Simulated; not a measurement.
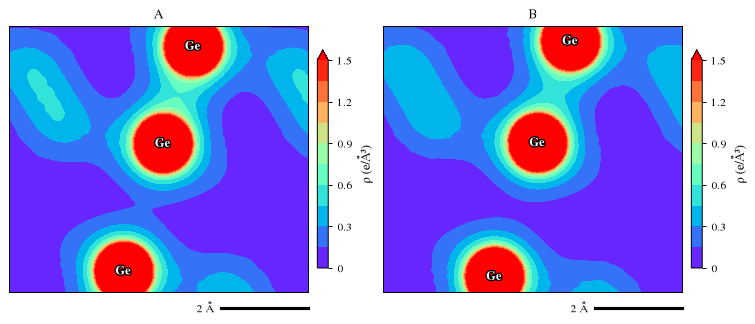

Ge. The valence pseudo-density of two cells that differ in size and shape, on the (011̄) plane of each (indices in the axes of the calculation cell), at one length scale and on one colour scale; one has 19.7 and the other 21.1 Å³ an atom.

Method: DFT LDA, scalar-relativistic, plane waves, PAW.

The density is the valence pseudo-density of a PAW calculation; it isn't the true density close to the nuclei.

The larger cell:

```xyz
8
Lattice="5.0753 2.9302 1.8896 -5.0753 2.9302 1.8896 0.0000 -5.8605 1.8896" Properties=species:S:1:pos:R:3 pbc="T T T"
Ge    0.0000    0.0000    4.0591
Ge    0.0000    0.0000    1.6097
Ge   -3.5345   -0.9092    2.4311
Ge    2.5547   -2.6064    2.4311
Ge    0.9799    3.5156    2.4311
Ge    3.5345    0.9092    3.2377
Ge   -2.5547    2.6064    3.2377
Ge   -0.9799   -3.5156    3.2377
```

The smaller cell: a = 6.076 Å, b = 6.076 Å, c = 6.076 Å, α = 111.64°, β = 111.64°, γ = 111.64°.

> Which panel shows the smaller cell, and what does the compression change?

Panel A is the smaller cell, by 7 % in volume. From the larger cell to the smaller, the shortest Ge–Ge contact goes from 2.45 to 2.33 Å, and the density at its midpoint from 0.49 to 0.59 e/Å³; the pressure goes from −3.3 to 2.4 GPa.

PAW datasets: the set soft_1.

Time and hardware: of two timed runs behind this (LDA single point; inputs of 8 atoms), the shorter took 8.1 s of wall time and the longer 8.2 s, on 4 threads of AMD EPYC 9R45 (Zen 5). Launch command: `dft run input.yaml --threads 4 --pin off --max-ram 8192MiB --backend cpu --events-out ev --progress --plain --runs-dir out`. The hosts were shared, so the times are rough. The program was a development build.
